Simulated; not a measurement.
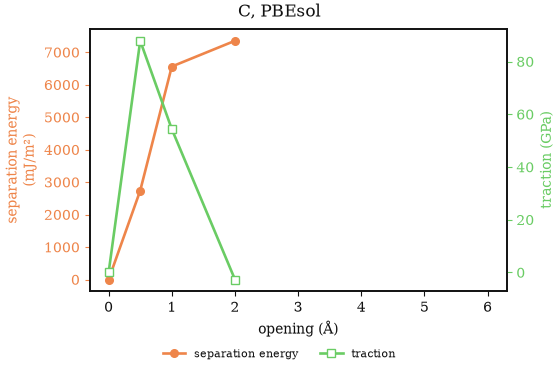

The plot gives the computed separation energy and traction against opening for C, space group P6/mmm (No. 191).

The given structure:
```xyz
10
Lattice="-1.2294 -2.1294 8.5229 1.2294 -2.1294 0.0000 8.6058 6.3882 0.0000" Properties=species:S:1:pos:R:3 pbc="T T T"
C     8.9747    5.0396    0.0000
C     1.5982    0.7808    0.0000
C     4.0570    0.7808    0.0000
C     5.2865    2.9102    0.0000
C     7.7453    2.9102    0.0000
C     0.3688    0.0710    0.0000
C     2.8276    0.0710    0.0000
C     4.0570    2.2004    0.0000
C     6.5159    2.2004    0.0000
C     7.7453    4.3298    0.0000
```

Calculation: rigid opening of a crystal across a plane by lengthening cell vector c along the normal, one cut a cell, unrelaxed, by plane-wave density functional theory with PAW datasets, free energies less that of the undisturbed cell; scalar-relativistic. Level: PBEsol, no spin polarisation.

- wave cutoff: 420 eV
- k mesh: 7×24×6
- occupations: Gaussian
- smearing width: 0.15 eV
- k shift: (0, 0, 0) (mesh steps)
- start: relaxed
- height of the cut: 0 (fraction of cell vector c)

The points at opening 3.0 Å and 6.0 Å are left out of the plot. What values does the calculation give there?

```csv
opening (Å),separation energy (mJ/m²),traction (GPa)
3.0,7260.1,-0.16
6.0,7248.7,-0.01
```

Time and hardware: 6 of the runs behind this (PBEsol single point; inputs of 10 atoms) took 3.1 to 5.5 min of wall time each (median 4.2 min), on 2 threads of Arm Neoverse N1. Launch command: `dft run input.yaml --threads 2 --pin off --max-ram 5120MiB --backend cpu --events-out ev --progress --plain --runs-dir out`. The hosts were shared, and the program was a development build.
